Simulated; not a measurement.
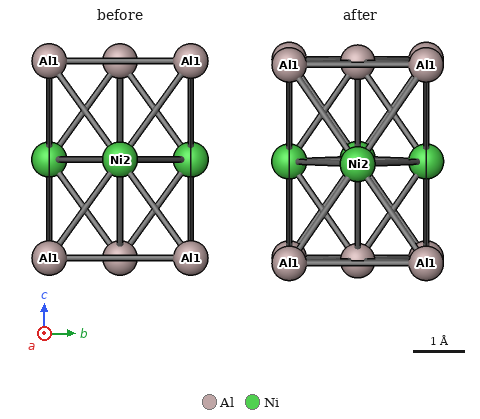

The structure of a crystal of AlNi (built on the database_12 type) before (left) and after (right) a relaxation, at one scale.

The picture is a ball-and-stick view of the conventional cell (2 times the calculation's cell), seen along the a axis. Lengths and directions refer to the drawn axes.

Case: structure listed in a database for this formula (C2/m, No. 12).

The calculation used DFT r2SCAN, scalar-relativistic, plane waves, PAW. Settings: plane-wave cutoff 500 eV; k-point mesh 24 × 24 × 14; occupations gaussian; smearing width 0.1 eV; no spin polarisation; cell and atoms relaxed; force threshold 0.01 eV/Å; at most 80 steps.

> Summarise the run.

Over 5 accepted moves (6 points after the start) the energy falls by 12.4 meV per cell of the calculation. All forces vanish by symmetry, so only the cell relaxes. The pressure goes from −2.92 to −0.01 GPa. At 1 point the geometry stayed and the basis and grid were re-selected for the new cell (energy shift of 0.2 meV per cell of the calculation at most each time). No atom moves by more than 0.005 Å relative to the cell. Cell: a 4.601 → 4.669 Å (+1.5 %), b 2.789 → 2.698 Å (−3.3 %), c 4.111 → 4.176 Å (+1.6 %), β 109.3° → 111.8°. Volume −2.0 %. Among the contacts that change: Al1–Al1 2.789 → 2.698 Å, Ni2–Ni2 2.789 → 2.698 Å, Al1–Ni2 2.529 → 2.487 Å, Ni2–Ni2 (another image) 2.690 → 2.696 Å. The space group (tolerance 0.01 Å) goes from C2/m (No. 12) to R-3m (No. 166).

Timing: the r2SCAN cell relaxation behind this (2 atoms in its input) needed 13 min on one thread of Arm Neoverse V2, with a peak memory of 1.2 GiB. Command: `dft run input.yaml --threads 1 --pin off --max-ram 3072MiB --backend cpu --events-out ev --progress --plain --runs-dir out`. The host was shared with other jobs. The program was a development build.
